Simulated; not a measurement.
System: B18H2SeN18 (slab).

```cif
data_structure
_symmetry_space_group_name_H-M 'P 1'
_symmetry_Int_Tables_number 1
_cell_length_a 7.5193
_cell_length_b 7.5193
_cell_length_c 23.4926
_cell_angle_alpha 90.000
_cell_angle_beta 90.000
_cell_angle_gamma 120.000
_cell_volume 1150.32
loop_
_atom_site_label
_atom_site_type_symbol
_atom_site_fract_x
_atom_site_fract_y
_atom_site_fract_z
_atom_site_occupancy
B1 B 0.22222 0.11111 0.34053 1
B2 B 0.22222 0.44444 0.34053 1
B3 B 0.22222 0.77778 0.34053 1
B4 B 0.55556 0.11111 0.34053 1
B5 B 0.55556 0.44444 0.34053 1
B6 B 0.55556 0.77778 0.34053 1
B7 B 0.88889 0.11111 0.34053 1
B8 B 0.88889 0.44444 0.34053 1
B9 B 0.88889 0.77778 0.34053 1
N1 N 0.11111 0.22222 0.34053 1
N2 N 0.11111 0.55556 0.34053 1
N3 N 0.11111 0.88889 0.34053 1
N4 N 0.44444 0.22222 0.34053 1
N5 N 0.44444 0.55556 0.34053 1
N6 N 0.44444 0.88889 0.34053 1
N7 N 0.77778 0.22222 0.34053 1
N8 N 0.77778 0.55556 0.34053 1
N9 N 0.77778 0.88889 0.34053 1
B10 B 0.11114 0.21918 0.48320 1
B11 B 0.11122 0.55257 0.48323 1
B12 B 0.11121 0.88587 0.48325 1
B13 B 0.44440 0.21904 0.48348 1
B14 B 0.44426 0.55241 0.48289 1
B15 B 0.44436 0.88588 0.48313 1
B16 B 0.77790 0.21917 0.48333 1
B17 B 0.77804 0.55265 0.48320 1
B18 B 0.77810 0.88604 0.48298 1
N10 N 0.22229 0.10809 0.48343 1
N11 N 0.22226 0.44141 0.48303 1
N12 N 0.22229 0.77476 0.48321 1
N13 N 0.55560 0.10805 0.48353 1
N14 N 0.55563 0.44150 0.48361 1
N15 N 0.55564 0.77474 0.48283 1
N16 N 0.88898 0.10811 0.48304 1
N17 N 0.88897 0.44143 0.48341 1
N18 N 0.88899 0.77476 0.48297 1
Se1 Se 0.58852 0.76532 0.62485 1
H1 H 0.61266 0.70264 0.68272 1
H2 H 0.58886 0.58438 0.60036 1
```

The calculation used DFT PBE+D3(BJ), scalar-relativistic, plane waves, PAW.

Q: What can the converged valence pseudo-density tell about the bonding?

A: B–N (1.45 Å): ρ at the midpoint is about 1.8 e/Å³.
Se–H (1.48 Å): ρ is about 1.5 e/Å³ halfway.

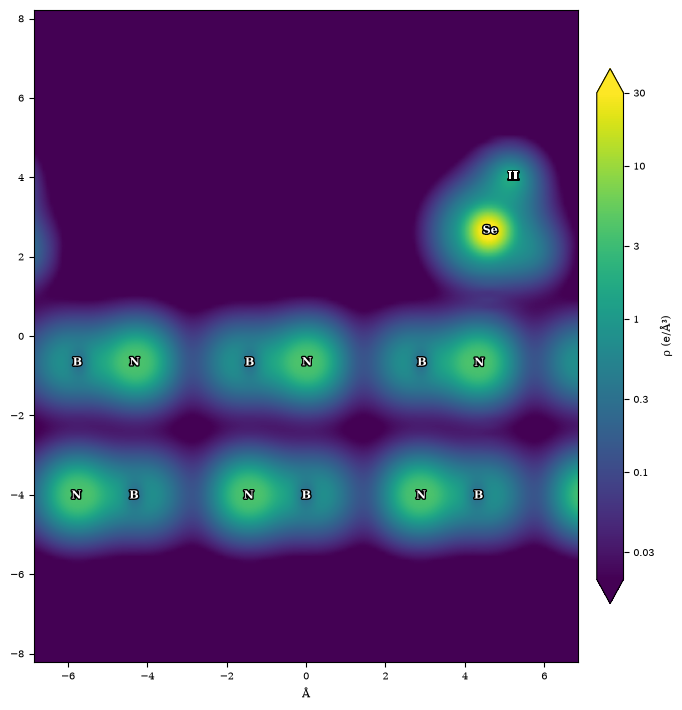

Computed valence pseudo-density on the (110) plane of the calculation cell, a cut from vacuum to vacuum. 

Core electrons are frozen (PAW), and the valence fields are smoothed inside the atomic spheres.

The PBE+D3(BJ) single point behind this (39 atoms in its input) took 19 s on 4 threads of Intel Xeon 6975P-C (Granite Rapids), with a peak memory of 2.9 GiB. Command: `dft run input.yaml --threads 4 --pin off --max-ram 10240MiB --backend cpu --events-out ev --progress --plain --runs-dir out`. The host was shared, and the program was a development build.
